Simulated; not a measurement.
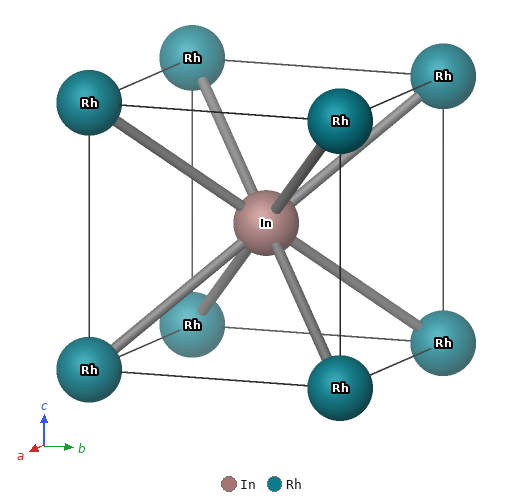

The image is a ball-and-stick drawing of a crystal, viewed slightly off an axis. The lines enclose the conventional unit cell; boundary atoms appear with their images.

Bonds shown: In–Rh up to 3.10 Å (cut-off distances).

What ratio of elements does the structure have?

InRh. The cell holds 1 In, 1 Rh, counting shared atoms by their share.

Which Bravais lattice does it have?

Primitive cubic.

Which space group does it belong to?

Pm-3m (No. 221), with In on 1b and Rh on 1a.

To which structure type does it belong?

Caesium chloride (CsCl, B2) type.

Which atoms are bonded to In?

Each In has eight Rh in a cubic arrangement.

Describe the bonded network.

The bonds build a three-dimensional framework.

The structure was taken from a structure as deposited in the Crystallography Open Database. Earlier steps of the study may have refined or changed the cell and positions. It was set up as input for a calculation with the program.

Run time: the PBE single point behind this (2 atoms in its input) lasted 0.1 s of wall time on one thread (processor not recorded). Launch command: `dft run input.yaml --threads 1 --pin off --max-ram 1331MiB --backend cpu --events-out ev --progress --plain --runs-dir out`. The program was a development build.
